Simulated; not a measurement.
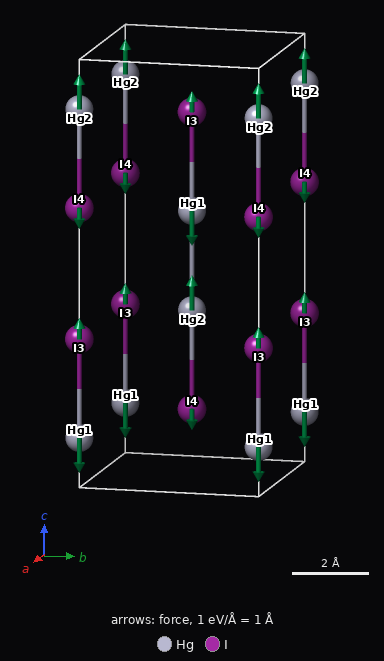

Starting geometry of a crystal of HgI (built on the database_139 type) (coarse preliminary run) with the computed forces as green arrows. The picture is a ball-and-stick view of the conventional cell (2 times the calculation's cell), seen slightly off an axis. Lengths and directions refer to the drawn axes.

Case: structure reported for this formula (I4/mmm, No. 139).

These are results of DFT PBE, scalar-relativistic, plane waves, PAW, not measurements.

Input
```yaml
crystal:
  lattice:
    - [-2.46, 2.46, 5.805]
    - [2.46, -2.46, 5.805]
    - [2.46, 2.46, -5.805]
  atoms:
    - { symbol: Hg, position: [0.116, 0.116, 0.0] }
    - { symbol: Hg, position: [0.884, 0.884, 0.0] }
    - { symbol: I, position: [0.347, 0.347, 0.0] }
    - { symbol: I, position: [0.653, 0.653, 0.0] }
basis:
  ecutwfc: 420
kpoints:
  mp_grid: { grid: [6, 6, 6] }
hamiltonian:
  xc: pbe
scf:
  occupations: { method: gaussian, width: 0.1 }
  lower_state_search: "off"
output:
  forces: true
  stress: true
  eigenvalues: true
relax:
  adjacent_minimum: "off"
  f_tol: 0.04
  max_steps: 70
  cell: { stress_tol: 0.4 }
```

Launched with:
```bash
dft run input.yaml --threads 1 --pin off --max-ram 2560MiB --backend cpu --events-out ev --progress --plain --runs-dir out
```

> What follows when this structure is relaxed?

It isn't relaxed: the largest force vector, on Hg atoms, is 0.95 eV/Å. The final displacements follow the starting forces only in part (cosine between the two patterns 0.57). Over 4 accepted moves (5 points after the start) the energy falls by 37.4 meV per atom. The largest force component goes from 0.95 to 0.012 eV/Å. Pressure: 2.56 GPa at the start and 0.03 GPa at the end. The SCF was repeated once at an unchanged geometry on a basis and grid sized afresh for the cell, which shifted the energy by 0.7 meV per atom at most. The largest moves relative to the cell, 0.045 Å, are those of Hg1 and Hg2. Hg1 goes along −c. By element the largest moves are Hg 0.045 Å, I 0.020 Å. The volume changes by +15.6 %, with a = b 4.920 → 5.249 Å (+6.7 %), c 11.610 → 11.793 Å (+1.6 %). Among the contacts that change: Hg1–I3 2.682 → 2.749 Å, Hg1–Hg2 2.694 → 2.646 Å. The space group stays I4/mmm (No. 139). The run took 31 s on 1 thread of Intel(R) Xeon(R) 6975P-C (Granite Rapids) (shared host), peak memory 0.57 GiB.
